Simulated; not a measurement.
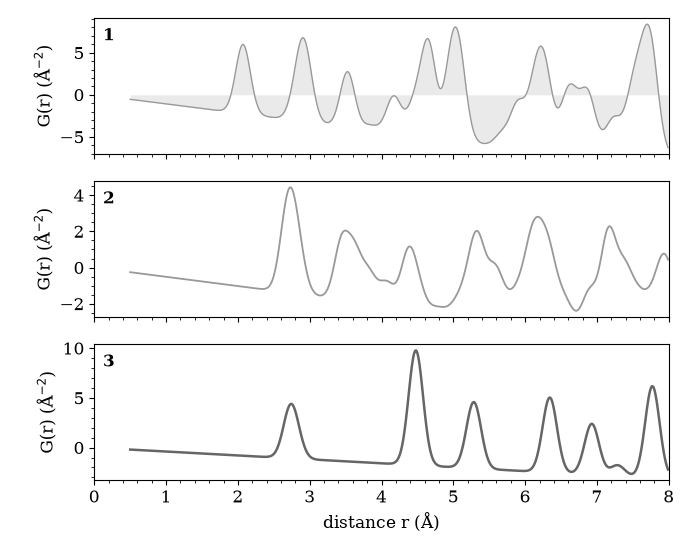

Each curve is a calculated neutron PDF: distances of the static structure, each pair weighted by the product of the tabulated coherent neutron scattering lengths (natural isotope mix where the element has one), broadened by Gaussians with σ = 0.10 Å. No termination ripples are included.

Candidate structures:

A. 
```
Mg Te
1.0
     4.49448    0.00000    0.00000
    -2.24724    3.89234    0.00000
     0.00000    0.00000    7.28862
Mg Te
2 2
Direct
  0.33333 0.66667 0.50000
  0.66667 0.33333 0.00000
  0.33333 0.66667 0.88500
  0.66667 0.33333 0.38500
```

B. 
Space group P2_1/m (No. 11). a = 6.271 Å, b = 3.437 Å, c = 13.731 Å, α = 90.00°, β = 93.92°, γ = 90.00°
```tsv
atom	site	symmetry	x	y	z
Te	2e	m	0.5568	0.7500	0.3516
Te	2e	m	0.5888	0.2500	0.1045
Te	2e	m	0.0970	0.7500	0.1486
Mo	2e	m	0.3181	0.7500	0.5066
Te	2e	m	0.0563	0.2500	0.3955
Mo	2e	m	0.1833	0.2500	0.0074
```

C. 
```yaml
crystal:
  lattice:
    - [4.17944, 0.00000, 0.00000]
    - [0.00000, 4.17944, 0.00000]
    - [0.00000, 0.00000, 7.96084]
  atoms:
    - { symbol: Mo, position: [0.50000, 0.50000, 0.75800] }
    - { symbol: Mo, position: [0.00000, 0.50000, 0.50800] }
    - { symbol: Mo, position: [0.00000, 0.50000, 0.99200] }
    - { symbol: Mo, position: [0.00000, 0.00000, 0.74200] }
    - { symbol: N, position: [0.00000, 0.00000, 0.00000] }
    - { symbol: N, position: [0.50000, 0.00000, 0.75000] }
    - { symbol: Mo, position: [0.00000, 0.00000, 0.25800] }
    - { symbol: Mo, position: [0.50000, 0.00000, 0.00800] }
    - { symbol: Mo, position: [0.50000, 0.00000, 0.49200] }
    - { symbol: Mo, position: [0.50000, 0.50000, 0.24200] }
    - { symbol: N, position: [0.50000, 0.50000, 0.50000] }
    - { symbol: N, position: [0.00000, 0.50000, 0.25000] }
```

All cells are a calculation's input based on an entry of the Crystallography Open Database (the cell may be rescaled by a few per cent).

Which PDF belongs to which candidate?

Answer. curve 1 is C (Mo2N, first clear peaks at 2.07 Å (Mo–N) and 2.91 Å (Mo–Mo, N–N)); curve 2 is B (Te2Mo, first clear peaks at 2.73 Å (Te–Mo) and 3.50 Å (Te–Te)); curve 3 is A (MgTe, first clear peaks at 2.74 Å (Mg–Te) and 4.48 Å (Te–Te, Mg–Mg)).

Run times: 3 timed runs behind this (inputs of 4 to 12 atoms) took 47 s to 8.1 min of wall time each, on 2 threads of Arm Neoverse V1 (where recorded). Launch command: `dft run input.yaml --threads 2 --pin off --max-ram 2560MiB --backend cpu --events-out ev --progress --plain --runs-dir out`. Some hosts were shared, and the program was a development build.
